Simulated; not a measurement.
**The band gap of CdTe, sorted by core time**

**What was measured.** The band gap of CdTe (F-43m) is reported as 1.61 eV (a printed reference work). The runs below try to reproduce it.

It takes space group F-43m (No. 216, cubic). Conventional cell: a = 6.410 Å, b = 6.410 Å, c = 6.410 Å, α = 90.00°, β = 90.00°, γ = 90.00°. Te (site symmetry -43m) is surrounded by 4 Cd at 2.78 Å. Around Cd (site symmetry -43m) lie 4 Te at 2.78 Å.

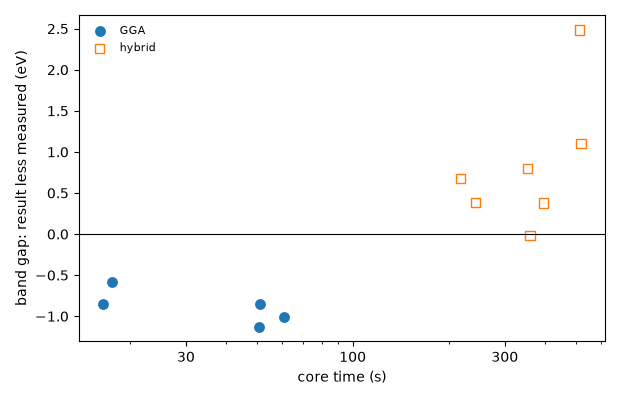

Miss against cost for the timed runs; open symbols mark coarse meshes.

| rung | level | program and potentials | cutoff (eV) | k mesh | smearing | task | spin | core time | chip | band gap (eV) | miss (eV) | notes |
| --- | --- | --- | --- | --- | --- | --- | --- | --- | --- | --- | --- | --- |
| GGA | PBEsol | unnamed code, built-in PAW | 420 | 7 × 7 × 7 | fermi-dirac 0.05 | band structure | off | 16 s | Intel Xeon | 0.76 | -0.85 | potentials made for PBE, which the program adapts in part |
| GGA | RPBE | unnamed code, built-in PAW | 420 | 7 × 7 × 7 | fermi-dirac 0.05 | band structure | off | 18 s | Intel Xeon | 1.03 | -0.58 | potentials made for PBE, which the program adapts in part |
| GGA | PBEsol | unnamed code, built-in PAW | 420 | 7 × 7 × 7 | fermi-dirac 0.05 | band structure | SOC, no magnetisation | 51 s | Intel Xeon Platinum 8259CL Skylake/Cascade Lake | 0.48 | -1.13 | potentials made for PBE, which the program adapts in part |
| GGA | PBEsol | unnamed code, built-in PAW | 420 | 6 × 6 × 6 | fixed | elastic constants | off | 51 s | Arm Neoverse V1 | 0.76 | -0.85 | potentials made for PBE, which the program adapts in part |
| GGA | PBE | unnamed code, built-in PAW | 420 | 5 × 5 × 5 | fermi-dirac 0.05 | band structure | SOC, no magnetisation | 61 s | Intel Xeon | 0.60 | -1.01 | - |
| hybrid | PBEsol0 | unnamed code, built-in PAW | 420 | 4 × 4 × 4 | fermi-dirac 0.05 | band structure | off | 3.6 min | Intel Xeon | 2.29 | +0.68 | coarse mesh; potentials made for PBE, which the program adapts in part |
| hybrid | B3LYP | unnamed code, built-in PAW | 420 | 4 × 4 × 4 | fermi-dirac 0.05 | band structure | off | 4 min | Arm Neoverse V1 | 1.99 | +0.38 | coarse mesh; potentials made for PBE, which the program adapts in part |
| hybrid | PBE0 | unnamed code, built-in PAW | 420 | 4 × 4 × 4 | fermi-dirac 0.05 | band structure | off | 5.9 min | Intel Xeon | 2.41 | +0.80 | coarse mesh; potentials made for PBE, which the program adapts in part |
| hybrid | HSE03 | unnamed code, built-in PAW | 420 | 4 × 4 × 4 | fermi-dirac 0.05 | band structure | off | 6 min | Intel Xeon | 1.59 | -0.02 | coarse mesh; potentials made for PBE, which the program adapts in part |
| hybrid | B3LYP5 | unnamed code, built-in PAW | 420 | 4 × 4 × 4 | fermi-dirac 0.05 | band structure | off | 6.6 min | Arm Neoverse N1 | 1.99 | +0.38 | coarse mesh; potentials made for PBE, which the program adapts in part |
| hybrid | r2SCAN50 | unnamed code, built-in PAW | 500 | 4 × 4 × 4 | fermi-dirac 0.05 | band structure | off | 8.6 min | Intel Xeon | 4.10 | +2.49 | coarse mesh; potentials made for PBE, which the program adapts in part |
| hybrid | r2SCAN0 | unnamed code, built-in PAW | 500 | 4 × 4 × 4 | fermi-dirac 0.05 | band structure | off | 8.7 min | Intel Xeon | 2.71 | +1.10 | coarse mesh; potentials made for PBE, which the program adapts in part |

Times are single runs on shared hosts and different chips, so they are rough; meshes, cutoffs and the tasks' sizes weigh on the time. Gaps are the least found on the k mesh or the band path, and a mesh can miss the band edges. Smearing widths are in eV. The cell comes from a database and isn't always the measured one. Meshes differ between rows, which moves values too. All levels ran on this one cell, unrelaxed unless noted. Meshes are those of the run's cell of 2 atoms unless a note names another. Misses use the values as printed. Runs on faulty files, with rough fits or with known faults for this quantity aren't shown.

By rung: GGA 0.76 to 1.03; GGA with SOC 0.48 to 0.60; hybrid on coarse meshes 1.59 to 4.10 (eV). Measured: 1.61 eV (a printed reference work). Closest, coarse meshes and atomic bases left aside, is RPBE (-0.58 eV). LDA and GGA gaps fall short mostly because these functionals lack the derivative discontinuity; the runs are for a static lattice, while measurements hold temperature and zero-point motion; rows without SOC leave out spin-orbit coupling, which moves the band edges where heavy atoms are present.
